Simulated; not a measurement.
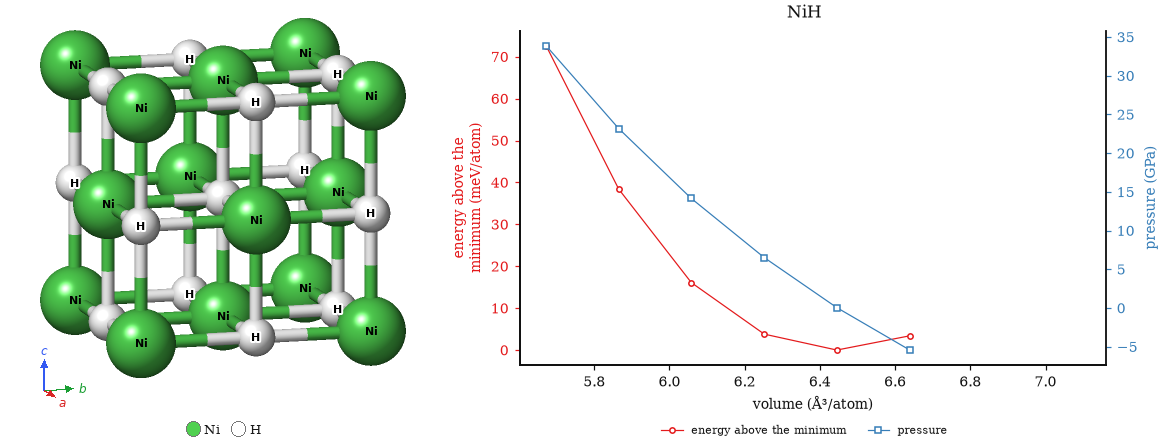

The plot gives the computed energy above the minimum and pressure against volume for NiH, space group Fm-3m (No. 225). The conventional cell is drawn beside the plot.

Starting cell:
```xyz
2
Lattice="0.0000 1.8610 1.8610 1.8610 0.0000 1.8610 1.8610 1.8610 0.0000" Properties=species:S:1:pos:R:3 pbc="T T T"
Ni    0.0000    0.0000    0.0000
H     1.8610    1.8610    1.8610
```

Calculation: third-order Birch-Murnaghan fit to density functional energies at scaled volumes of the given relaxed cell, shape and atoms relaxed at each volume (as far as symmetry leaves them free); energies count from the fitted minimum; plane waves with PAW datasets, Γ-centred k mesh. Level: PBE, no spin polarisation.

```tsv
setting	value
wave cutoff	420 eV
k mesh	20×20×20
occupations	Gaussian
smearing width	0.1 eV
```

The points at volume 6.832 Å³/atom and 7.090 Å³/atom are left out of the plot. What values does the calculation give there?

```json
{"volume (Å³/atom)": "6.832", "energy above the minimum (meV/atom)": "12.9", "pressure (GPa)": "-10.06"}
{"volume (Å³/atom)": "7.090", "energy above the minimum (meV/atom)": "33.4", "pressure (GPa)": "-15.15"}
```

Caveats: no spin polarisation, a magnetic state may lie lower.

Wall-clock times with 2 atoms in the input, where recorded: PBE single point (7 runs), 2.7 to 3.8 s each; PBE cell relaxation, 7.1 s. They ran on one thread of Arm Neoverse V1. Launch command: `dft run input.yaml --threads 1 --pin off --max-ram 2560MiB --backend cpu --events-out ev --progress --plain --runs-dir out`. Each time covers all that its run computed. The hosts were shared, and the program was a development build.
